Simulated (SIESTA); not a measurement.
**Energy of ZrO₂ along an even scaling of the cell**

System: ZrO₂ (3 atoms in the cell).
Method: Kohn-Sham DFT of a periodic cell, PBEsol, PseudoDojo 0.4 standard, converted to PSML, no spin polarisation (SIESTA 5.4.2).

The 7 runs differ only in the geometry, by an even scaling of the cell at fixed fractional positions. The structure derives from a Materials Project entry.

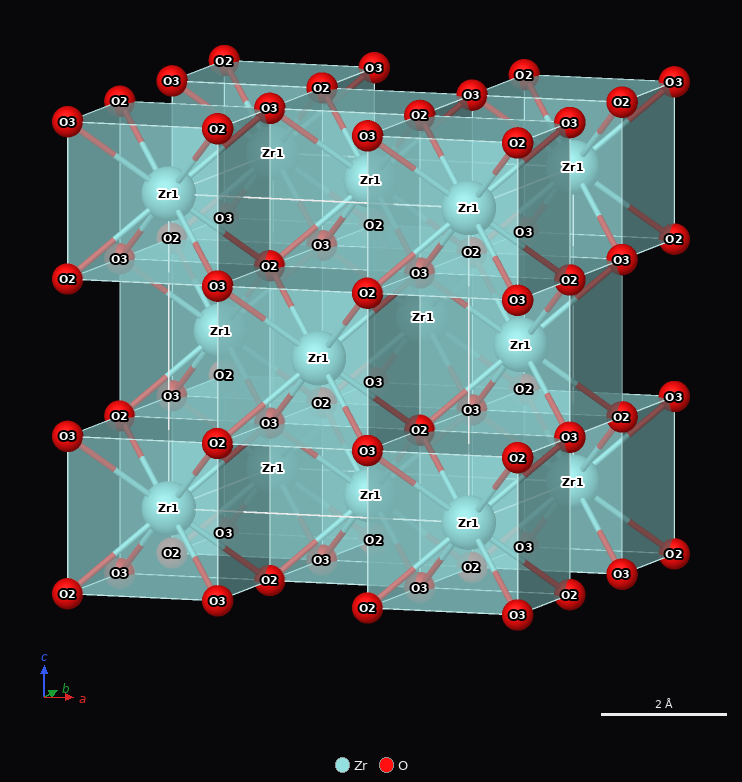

Figure 1. The structure of run 4 (polyhedral view of the cell 4 times as large as that of the calculation, set on its symmetry axes, seen slightly off an axis; polyhedra are completed across the faces of the cell; atoms are numbered from 1 in the order of the input). An atom can appear more than once, as a periodic image.

### Input of run 4
```
SystemName                      ZrO2
SystemLabel                     ZrO2
NumberOfSpecies                 2
NumberOfAtoms                   3
%block ChemicalSpeciesLabel
  1  40 Zr
  2   8 O
%endblock ChemicalSpeciesLabel

LatticeConstant                 1.0 Ang
%block LatticeVectors
     0.0000000000     2.5450727058     2.5450727058
     2.5450727058     0.0000000000     2.5450727058
     2.5450727058     2.5450727058     0.0000000000
%endblock LatticeVectors
AtomicCoordinatesFormat         Fractional
%block AtomicCoordinatesAndAtomicSpecies
     0.0000000000     0.0000000000     0.0000000000  1  Zr
     0.7500000000     0.7500000000     0.7500000000  2  O
     0.2500000000     0.2500000000     0.2500000000  2  O
%endblock AtomicCoordinatesAndAtomicSpecies

%block kgrid.MonkhorstPack
    9   0   0  0.0
    0   9   0  0.0
    0   0   9  0.0
%endblock kgrid.MonkhorstPack
XC.Functional                   GGA
XC.Authors                      PBEsol
PAO.BasisSize                   DZP
PAO.EnergyShift                 0.003 Ry
Mesh.Cutoff                     800 Ry
OccupationFunction              FD
ElectronicTemperature           0.05 eV
MaxSCFIterations                120
SCF.MustConverge                false
SCF.Mixer.Method                Pulay
SCF.Mixer.Weight                0.25
SCF.Mixer.History               8
SCF.DM.Tolerance                5.0e-05
SCF.H.Tolerance                 1.0e-03 eV
WriteForces                     true
Charge.Mulliken                 end
%block PAO.Basis
  Zr 5
  n=4 0 2
    3.497 0.000
  n=5 0 2
    8.986 0.000
  n=4 1 2
    4.065 0.000
  n=5 1 1
    8.986
  n=4 2 2
    7.326 0.000
%endblock PAO.Basis
```

Command:
```bash
siesta ZrO2.fdf > ZrO2.out 2>&1
```

Run 2 differs from it as follows:
```diff
-     0.0000000000     2.5450727058     2.5450727058
-     2.5450727058     0.0000000000     2.5450727058
-     2.5450727058     2.5450727058     0.0000000000
+     0.0000000000     2.5106756148     2.5106756148
+     2.5106756148     0.0000000000     2.5106756148
+     2.5106756148     2.5106756148     0.0000000000
```

### Results, with one run withheld

```tsv
run	volume per atom (Å³)	free energy per atom, from the lowest run given (meV)	pressure (GPa)	gap on the mesh (eV)
1	10.331	43.78	20.15	3.27
2	10.551	?	?	?
3	10.770	6.56	7.50	3.18
4	10.990	0.00	2.04	3.13
5	11.210	0.68	−2.77	3.08
6	11.430	7.60	−7.34	3.03
7	11.650	20.50	−11.34	2.98
```

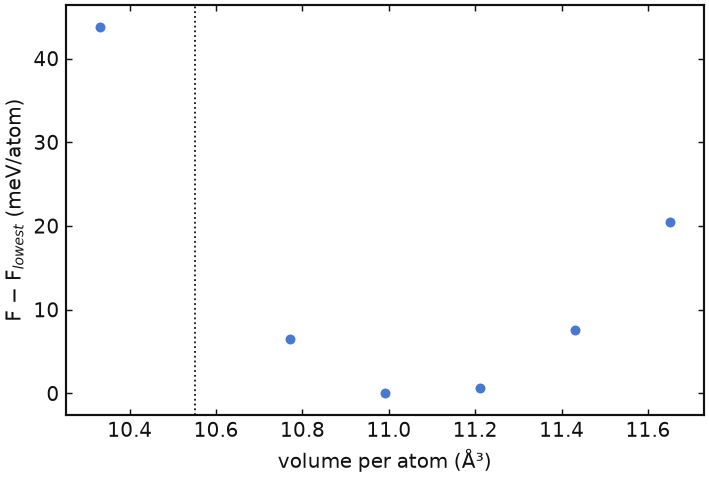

Figure 2. Free energy per atom of the runs given; the dotted line marks run 2.

Estimate the energy of run 2 from the others.

A cubic polynomial in V^(−2/3) (the Birch–Murnaghan form), fitted to the 6 runs given, misses them by at most 0.06 meV per atom. With x = V^(−2/3) − 0.20158 Å⁻², it reads F = −0.47412 + 360.96 x + 4.8009e+05 x² − 50118 x³ (meV per atom). At run 2 it gives 20.82 meV per atom, and the run itself gives 20.84. The slope of the fit gives a pressure −dF/dV of 13.47 GPa there, and the run prints 13.48 GPa. The fit has its minimum at 11.080 Å³ per atom, where V d²F/dV² gives 250 GPa: the bulk modulus at this level, since symmetry fixes the shape and the positions. The gap on the mesh goes, without turning, from 3.27 eV in run 1 to 2.98 eV in run 7; run 2 has 3.22 eV. These are gaps of this functional on this mesh, which can miss the band edges; they aren't the measured gap.

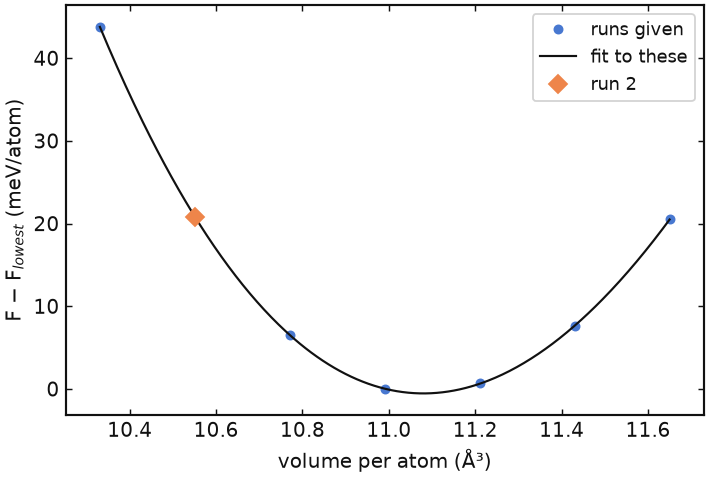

Figure 3. The fit and the withheld run.

### Some lines of the output (run 2)
```
[...]
outcell: Cell volume (Ang**3)        :     31.6520
stepf: Fermi-Dirac step function
siesta: Etot    =     -2272.351421
siesta: FreeEng =     -2272.351421
        iscf     Eharris(eV)        E_KS(eV)     FreeEng(eV)     dDmax    Ef(eV) dHmax(eV)
siesta: E_KS(eV) =            -2278.9893
siesta: E_KS - E_eggbox =     -2278.9893
siesta: Etot    =     -2278.989303
siesta: FreeEng =     -2278.989303
siesta:         Fermi =      -6.357491
siesta: Cell volume =         31.652048 Ang**3
    Orbital volume contribution        =           2.378004 eV
```

Notes: Points of doubt noted for this run: mulliken charges of long orbitals. With a small basis of atomic orbitals these values can differ much from converged plane-wave results.

Time and hardware: 7 timed runs behind this (PBEsol single point; inputs of 3 atoms) took 92 s to 1.8 min of wall time each (median 1.7 min), on one thread of AMD EPYC 7R43 (Zen 3). Launch command of the longest: `siesta < ZrO2.fdf > ZrO2.out 2>&1`. The hosts were shared, so the times are rough.
